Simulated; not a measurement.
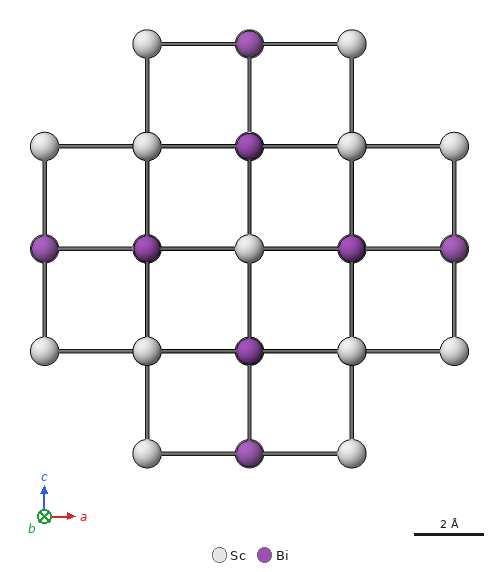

This is the input geometry for a relaxation of a crystal of ScBi (set up in Fm-3m). A ball-and-stick model of the conventional cell (4 times the calculation's cell), seen along the b axis. Lengths and directions refer to the drawn axes.

Method: DFT PBE+D3(BJ), scalar-relativistic, plane waves, PAW.

Input
```yaml
crystal:
  lattice:
    - [0.0, 3.01209736, 3.01209736]
    - [3.01209736, 0.0, 3.01209736]
    - [3.01209736, 3.01209736, 0.0]
  atoms:
    - { symbol: Sc, position: [0.5, 0.5, 0.5] }
    - { symbol: Bi, position: [0.0, 0.0, 0.0] }
basis:
  ecutwfc: 420
kpoints:
  mp_grid: { grid: [16, 16, 16] }
hamiltonian:
  xc: pbe
  dispersion: d3bj
scf:
  occupations: { method: gaussian, width: 0.1 }
output:
  forces: true
  stress: true
  eigenvalues: true
  write_density: true
  write_potential: true
  elf: true
  volumetric_format: npy
relax:
  adjacent_minimum: "off"
  f_tol: 0.01
  max_steps: 80
  cell: { stress_tol: 0.05 }
```

Command:
```bash
dft run input.yaml --threads 1 --pin off --max-ram 2048MiB --backend cpu --events-out ev --progress --plain --runs-dir out
```

**What does the optimiser find from here?**

No atom moves by more than 0.005 Å relative to the cell. The drawn cell changes as follows: a = b = c 6.024 → 5.939 Å (−1.4 %); the volume changes by −4.2 %. Near-neighbour distances that change, for instance: Sc1–Bi2 3.012 → 2.970 Å. The space group stays Fm-3m (No. 225). Over 3 accepted moves (4 points after the start) the energy falls by 9.3 meV per atom. All forces vanish by symmetry, so only the cell relaxes. Pressure: −2.52 GPa at the start and 0.00 GPa at the end. The SCF was repeated once at an unchanged geometry on a basis and grid sized afresh for the cell, which shifted the energy by 0.2 meV per atom at most.

History of the run:

```
step  E − E(0), meV/atom  pressure, GPa  volume, Å³/atom                      note
   0                0.00          -2.52           27.328                          
   1               -5.28           1.95           25.455                          
   2               -9.47          -0.13           26.239                          
   3               -9.50          -0.01           26.190                          
   4               -9.29           0.00           26.190  same geometry, new basis
```

After the run, drawn alike:

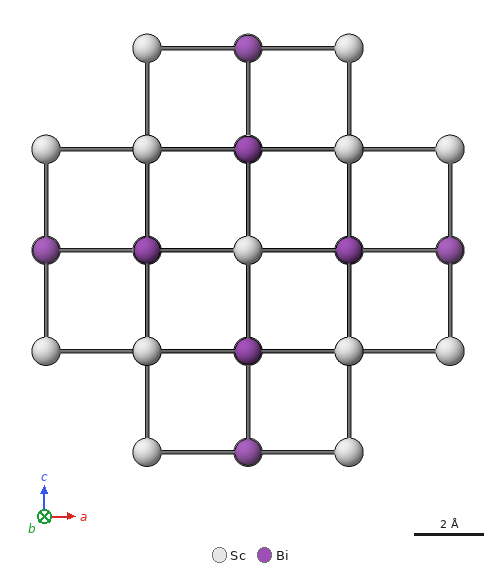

The PBE+D3(BJ) cell relaxation behind this (2 atoms in its input) needed 32 s of wall time on one thread of Arm Neoverse V2, with a peak memory of 0.44 GiB. The host was shared, and the program was a development build.
